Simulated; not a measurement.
HfS3: band-structure calculation (part 2 of 2)

Continued. System: HfS3 (slab, 8 atoms in the cell). Method: DFT PBE+D3(BJ), scalar-relativistic, plane waves, PAW, no spin polarisation; cutoff 420 eV, 8×6×1 k-mesh, Gaussian smearing of 0.02 eV. The structure derives from a Materials Project entry. It belongs to a series of runs on one base structure; here: field of +0.35 V/A along the normal, atoms held.

Geometry of the input (Å; fractional positions):
```
3.5813  0.0000  0.0000
0.0000  5.0696  0.0000
0.0000  0.0000  37.7979
S  0.2500  0.6304  0.4223
S  0.2500  0.2164  0.4223
Hf 0.7500  0.4234  0.4634
S  0.7500  0.9234  0.4873
S  0.2500  0.4234  0.5127
Hf 0.2500  0.9234  0.5366
S  0.7500  0.1304  0.5777
S  0.7500  0.7164  0.5777
```

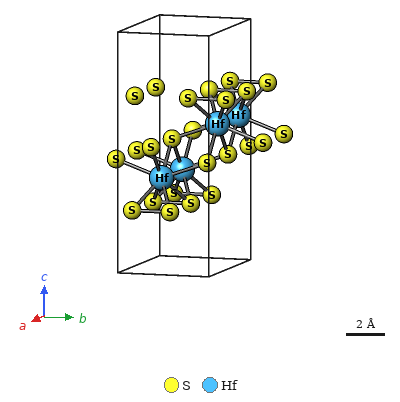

**Figure 1.** The input geometry (ball-and-stick view of the 2 × 1 repeat of the cell, with the vacuum cut short, seen slightly off an axis; bonded neighbours outside the cell are drawn too). An atom can appear more than once, as a periodic image.

Output, continued:
```
--- Forces (eV/Å), atoms counted from 1 ---
  atom   1  S      0.00000000     0.03649084    -0.03625346
  atom   2  S      0.00000000    -0.03644162    -0.03631717
  atom   3  Hf     0.00000000     0.00009683     0.13484441
  atom   4  S      0.00000000    -0.00005174    -0.06776726
  atom   5  S      0.00000000     0.00005051    -0.06720648
  atom   6  Hf     0.00000000    -0.00009427     0.13313287
  atom   7  S      0.00000000    -0.03492084    -0.03018081
  atom   8  S      0.00000000     0.03486377    -0.03025563
  max |Σ_I F_I| component: 6.55e-6 eV/Å
--- 2D stress c σ (N/m, compression-positive) ---
        0.033771       0.000000       0.000000
        0.000000       0.034368       0.000000
        0.000000       0.000000       0.000000
  P = ½ c Tr σ = 0.0341 N/m
--- Band table (eV; the first three rows and the last of 20) ---
  k-point 0: bands = ["-67.6606", "-67.5392", "-36.4203", "-36.3149", "-36.2998", "-36.2428", "-36.1900", "-36.1220", "-21.0009", "-20.7586", "-18.6998", "-17.7494", "-17.6488", "-17.6281", "-17.6147", "-17.6052", "-17.6005", "-17.5765", "-17.5312", "-17.5285", "-17.5050", "-17.4912", "-17.4845", "-17.4782", "-17.4536", "-17.1614", "-16.0960", "-15.8875", "-11.7912", "-11.4715", "-11.1904", "-10.5442", "-9.9610", "-9.3667", "-9.1885", "-8.3715", "-7.9628", "-7.2476", "-6.6686", "-6.3627", "-6.3299", "-6.1453", "-6.0314", "-5.9912", "-4.8556", "-4.0896", "-2.1014", "-2.0661", "-1.8788", "-1.6780", "-1.5576", "-1.3797", "-1.3095"]
  k-point 1: bands = ["-67.6606", "-67.5391", "-36.4199", "-36.3148", "-36.3014", "-36.2427", "-36.1900", "-36.1233", "-20.9398", "-20.7051", "-18.6203", "-17.7740", "-17.6488", "-17.6276", "-17.6150", "-17.6063", "-17.6006", "-17.5763", "-17.5350", "-17.5285", "-17.5055", "-17.4912", "-17.4848", "-17.4783", "-17.4535", "-17.2561", "-16.3466", "-16.1353", "-11.4196", "-11.2828", "-10.8626", "-10.1750", "-9.9610", "-9.3359", "-9.1613", "-8.3680", "-7.9364", "-7.3135", "-6.9665", "-6.6965", "-6.4875", "-6.2523", "-6.2035", "-5.9030", "-4.7096", "-4.0670", "-2.6479", "-2.0524", "-2.0399", "-1.9558", "-1.6497", "-1.6027", "-1.4005"]
  k-point 2: bands = ["-67.6606", "-67.5391", "-36.4193", "-36.3147", "-36.3045", "-36.2424", "-36.1900", "-36.1259", "-20.8050", "-20.5883", "-18.4148", "-17.9030", "-17.6487", "-17.6275", "-17.6205", "-17.6096", "-17.6007", "-17.5759", "-17.5502", "-17.5285", "-17.5080", "-17.4935", "-17.4878", "-17.4784", "-17.4531", "-17.4165", "-16.7677", "-16.5490", "-11.2316", "-10.4441", "-10.1034", "-9.9071", "-9.2717", "-9.2277", "-9.1040", "-8.3803", "-7.8296", "-7.7517", "-7.6627", "-7.1930", "-6.6086", "-6.4267", "-6.2219", "-5.9771", "-4.4102", "-4.0656", "-3.8605", "-3.5540", "-2.7636", "-2.3820", "-1.7148", "-1.5563", "-1.1618"]
  k-point 19: bands = ["-67.6564", "-67.5350", "-36.4844", "-36.3856", "-36.3604", "-36.2688", "-36.2288", "-36.1105", "-20.3522", "-20.1427", "-17.8206", "-17.8005", "-17.6648", "-17.6443", "-17.6180", "-17.6069", "-17.5936", "-17.5585", "-17.5369", "-17.5242", "-17.5209", "-17.4892", "-17.4858", "-17.4734", "-17.3343", "-17.3255", "-16.7466", "-16.5445", "-11.4573", "-11.3638", "-9.9320", "-9.8369", "-9.3900", "-9.3310", "-9.1939", "-8.9678", "-8.7488", "-8.5914", "-7.8991", "-7.8976", "-7.5945", "-7.5284", "-7.0830", "-6.9283", "-4.4374", "-4.2345", "-2.3788", "-2.2607", "-1.9588", "-1.8604", "-1.3729", "-1.3489", "-0.7893"]
```

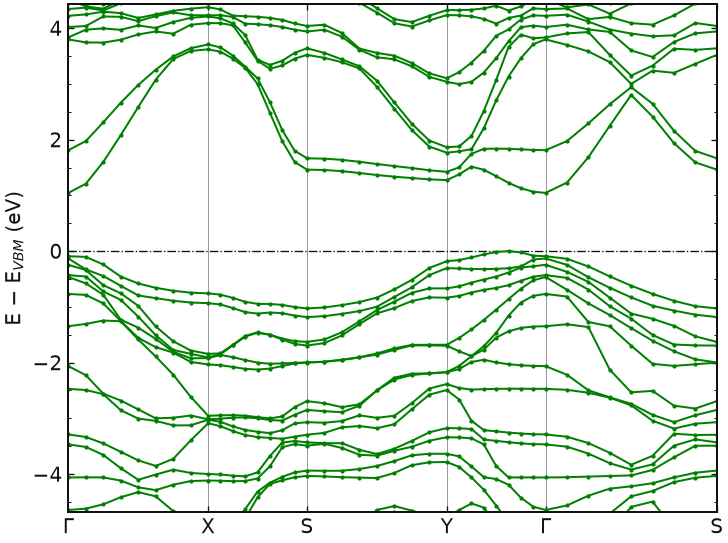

**Figure 2.** Band structure along Γ–X–S–Y–Γ–S, with energies from the valence-band top. There is a gap of 1.04 eV on this path, indirect, from between Y and Γ to Γ.

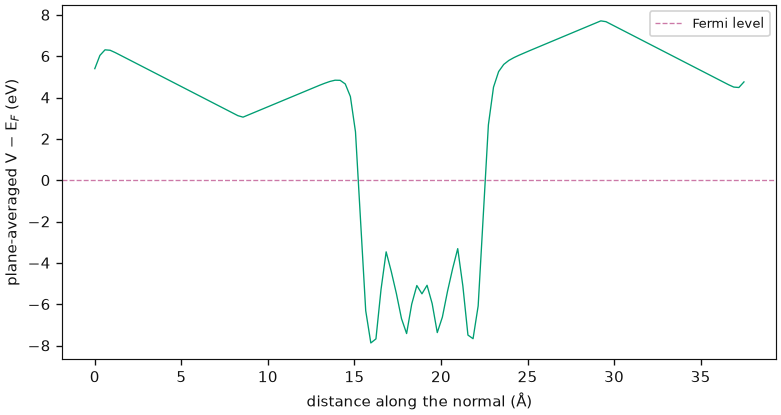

**Figure 3.** Plane average of the electrostatic potential energy of an electron across the cell, from the Fermi level.

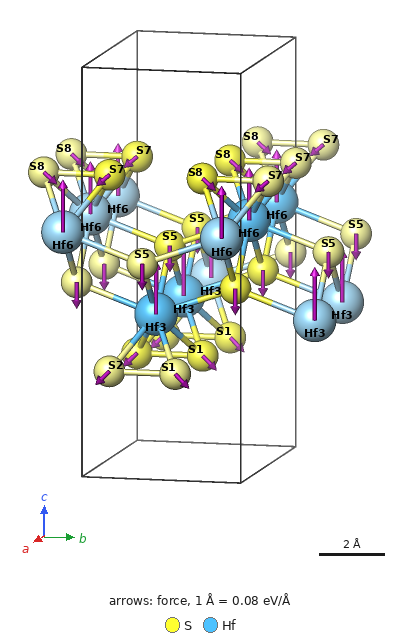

**Figure 4.** Forces on the atoms as pink arrows (ball-and-stick view of the 2 × 1 repeat of the cell, with the vacuum cut short, seen slightly off an axis; neighbours outside the cell are drawn fainter; atoms are numbered from 1 in the order of the input). The largest act on Hf3, Hf6 (0.13 eV/Å); S4, S5 (0.07 eV/Å); S1, S2, S7, S8 (0.05 eV/Å). The geometry is not a stationary point of this energy.

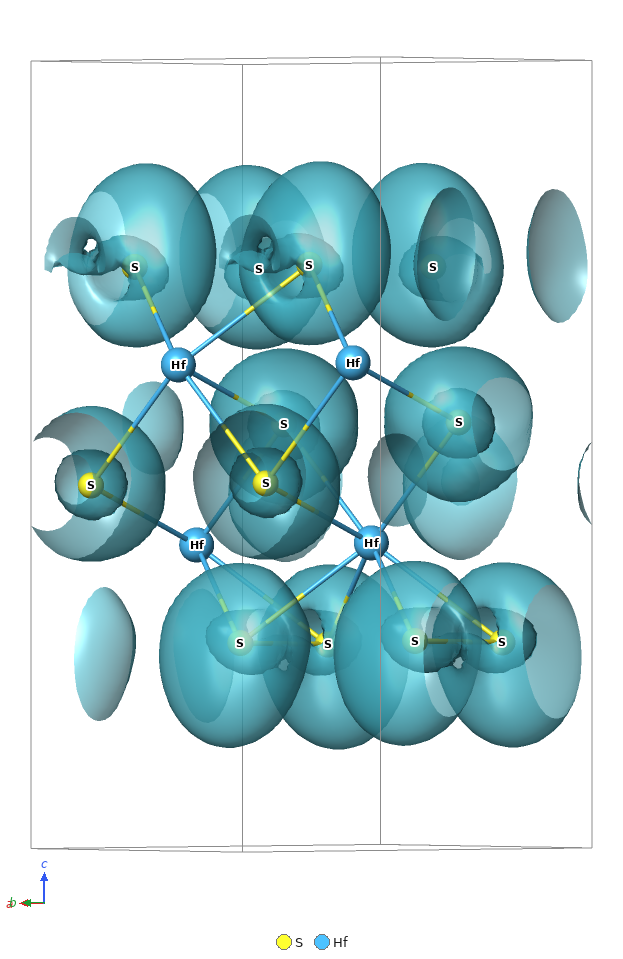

**Figure 5.** Isosurface of the electron localisation function at 0.7 (cyan), seen at an oblique angle. Only the valence region is drawn (cores and ρ < 0.01 e/Å³ removed). Sticks mark near contacts. Values along the shortest contacts: S–S (2.10 Å): the ELF peaks at about 0.75 between the atoms, which marks a shared electron pair. Hf–S (2.58 Å): the ELF is about 0.45 at the midpoint. In a PAW calculation such maps are meaningful between the atoms, not at the nuclei.

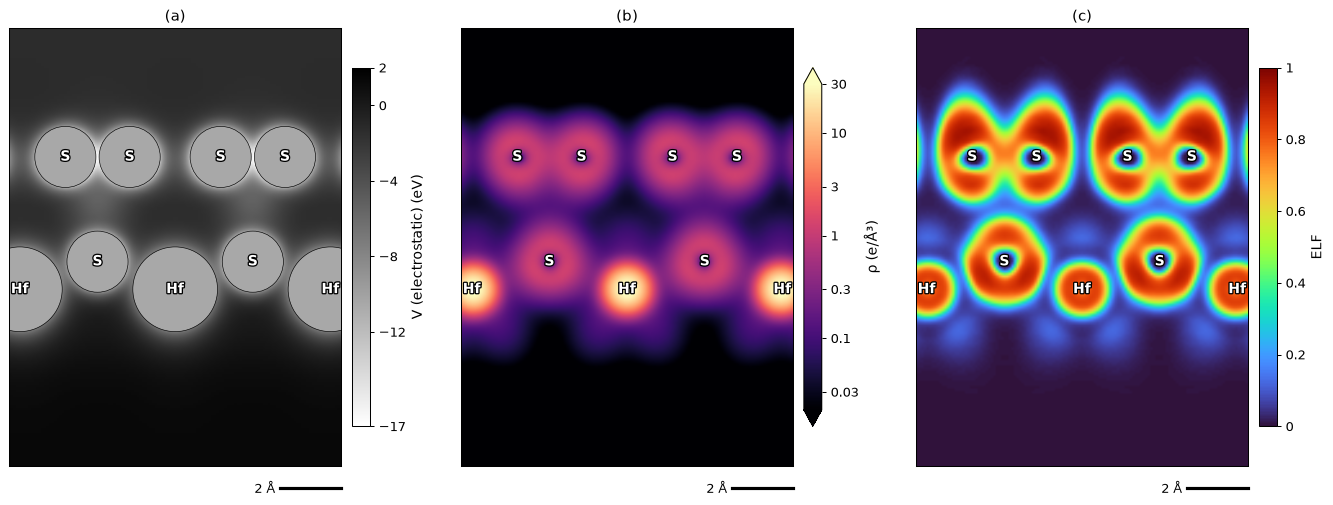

**Figure 6.** (a) electrostatic potential (local pseudopotential plus Hartree) felt by an electron; (b) valence pseudo-density; (c) ELF on the (100) plane of the calculation cell, a cut from vacuum to vacuum. Grey discs, where drawn, cover atomic cores. Atoms in the plane: Hf and S. S–S (2.10 Å): ρ is about 0.89 e/Å³ halfway, a local maximum along the line; the ELF peaks at about 0.75 between the atoms (a covalent bond). Hf–S (2.69 Å): the density is about 0.34 e/Å³ at the midpoint; the ELF is about 0.40 at the midpoint. The density dies away to nearly zero in the vacuum. The strong features right at Hf lie inside the PAW spheres (semicore, d or f shells) and say nothing about bonding.

Timing: the PBE+D3(BJ) single point behind this (8 atoms in its input) took 83 s (wall time) on 2 threads of Intel Xeon Platinum 8488C (Sapphire Rapids), with a peak memory of 1.5 GiB. Command: `dft run input.yaml --threads 2 --pin off --max-ram 5120MiB --backend cpu --events-out ev --progress --plain --runs-dir out`. The host was shared, and the program was a development build.
